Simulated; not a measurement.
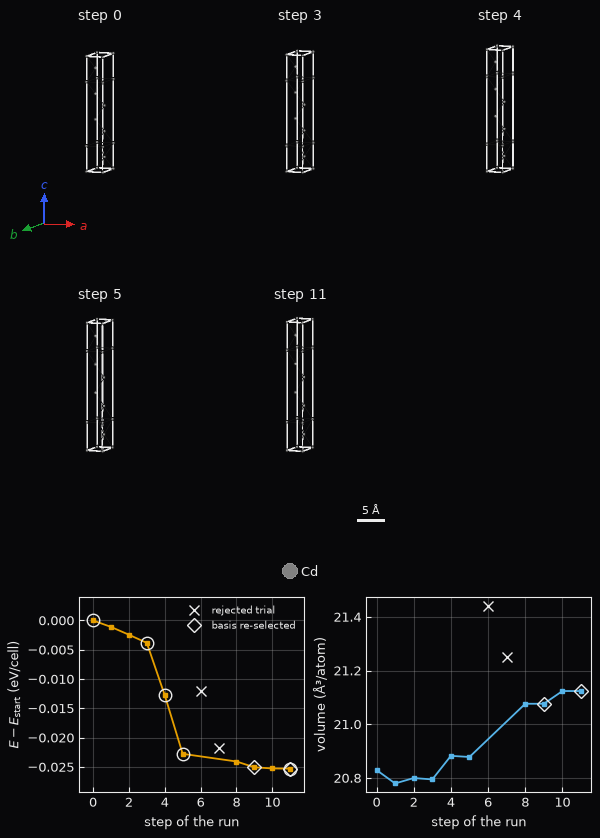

Frames of a relaxation of crystalline Cd (a generated structure, set up in R-3m), marked on the history of the run. A ball-and-stick model of the conventional cell (3 times the calculation's cell), seen from a free direction. Lengths and directions refer to the drawn axes.

Case: Ag → Cd on all its sites, cell and atoms relaxed.

Level of theory: DFT PBEsol, scalar-relativistic, plane waves, PAW.

The input:
```yaml
crystal:
  lattice:
    - [1.5441736844, 0.8915290924, 7.5651853161]
    - [-1.5441736844, 0.8915290924, 7.5651853161]
    - [0.0, -1.7830581847, 7.5651853161]
  atoms:
    - { symbol: Cd, position: [0.0, 0.0, 0.0] }
    - { symbol: Cd, position: [0.7779979607, 0.7779979607, 0.7779979607] }
    - { symbol: Cd, position: [0.2220020393, 0.2220020393, 0.2220020393] }
basis:
  ecutwfc: 420
kpoints:
  mp_grid: { grid: [18, 18, 18] }
hamiltonian:
  xc: pbesol
scf:
  occupations: { method: gaussian, width: 0.1 }
output:
  forces: true
  stress: true
  eigenvalues: true
  write_density: true
  write_potential: true
  elf: true
  volumetric_format: npy
relax:
  adjacent_minimum: "off"
  f_tol: 0.01
  max_steps: 60
  cell: { stress_tol: 0.1 }
```

Command:
```bash
dft run input.yaml --threads 1 --pin off --max-ram 2560MiB --backend cpu --events-out ev --progress --plain --runs-dir out
```

**What happens along the run?**

No atom moves by more than 0.005 Å relative to the cell. Cell: a = b 3.088 → 2.946 Å (−4.6 %), c 22.696 → 25.287 Å (+11.4 %). Volume +1.4 %. Some distances before and after: Cd2–Cd3 3.080 → 3.277 Å, Cd1–Cd2 3.093 → 3.288 Å, Cd1–Cd1 3.088 → 2.946 Å. The space group stays R-3m (No. 166). The energy falls by 25.3 meV per cell of the calculation in 7 accepted moves (11 points after the start). The largest force component goes from 0.0027 to 0.0025 eV/Å. Pressure: −0.10 GPa at the start and 0.00 GPa at the end. The line search rejected the trial steps at points 6, 7 of the run, counted from 0. The SCF was repeated twice at an unchanged geometry on a basis and grid sized afresh for the cell, which shifted the energy by 1.0 meV per cell of the calculation at most. Cost: 10 min on 1 thread of Arm Neoverse V2, on a shared host, peak memory 1.1 GiB. Energy changes below include the shifts from bases selected anew. From step 0 to 3: volume −0.2 %, energy −3.8 meV per cell of the calculation. From step 3 to 4: volume +0.4 %, energy −8.9 meV per cell of the calculation. From step 4 to 5: energy −10.0 meV per cell of the calculation. From step 5 to 11: volume +1.2 %, energy −2.5 meV per cell of the calculation.

```tsv
step	E − E(0), meV/atom	largest force component, eV/Å	pressure, GPa	volume, Å³/atom	note
0	0.00	0.0027	-0.10	20.830	
1	-0.37	0.0015	0.04	20.780	
2	-0.81	0.0002	-0.01	20.800	
3	-1.28	0.0001	0.00	20.795	
4	-4.25	0.0076	0.00	20.882	
5	-7.59	0.0300	0.62	20.878	
6	-4.04	0.1317	-0.71	21.442	rejected
7	-7.25	0.0122	-0.61	21.249	rejected
8	-8.02	0.0037	-0.01	21.077	
9	-8.35	0.0037	0.05	21.077	same geometry, new basis
10	-8.42	0.0025	0.00	21.124	
11	-8.43	0.0025	0.00	21.124	same geometry, new basis
```
